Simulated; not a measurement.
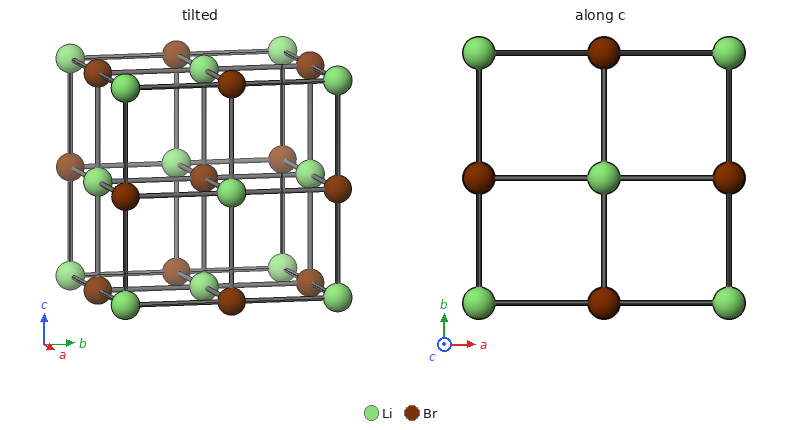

The crystal in a ball-and-stick representation, seen slightly off an axis and along the c axis. The parallelepiped is the conventional unit cell. Cell: a = 5.42 Å, b = 5.42 Å, c = 5.42 Å, α = 90.00°, β = 90.00°, γ = 90.00°.

About the cell: it is a structure as deposited in the Crystallography Open Database, scaled to 96.1 % of the listed volume, and it is unrelaxed. It was the input of a calculation with the program.

**In words:**

Composition: LiBr. It is face-centred cubic, space group Fm-3m (No. 225). Type of structure: rock salt (NaCl type). The cell comprises 4 formula units: 4 Li, 4 Br. Li is coordinated by six Br in an octahedral arrangement at about 2.7 Å. The coordination shell of Br holds six Li in an octahedral arrangement at about 2.7 Å. The bonds build a three-dimensional framework.

Theory: DFT, PAW plane waves, r2SCAN. Numerical settings: a cutoff energy of 500 eV, k-points about 0.25 Å⁻¹ apart, Fermi-Dirac smearing of 0.1 eV, no spin polarisation.

**Is the electronic structure metallic or gapped?**

An insulator at this level, with a gap of 6.05 eV on the k-mesh.

**How charged are the atoms, by the Bader scheme?**

Li +0.91 e; Br -0.91 e.

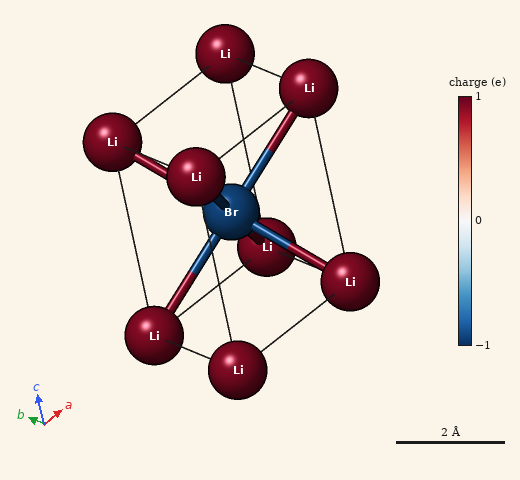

The atoms coloured by those charges. The run's cell of 2 atoms is drawn, so axes and origin can differ from the first picture.

**Does the calculation find this structure at rest?**

No. All forces vanish to within 0.01 eV/Å. The pressure is 1.0 GPa, so the cell would expand.

Time and hardware: the run behind this (2 atoms in its input) took 12 s on one thread (processor not recorded). The program was a development build.
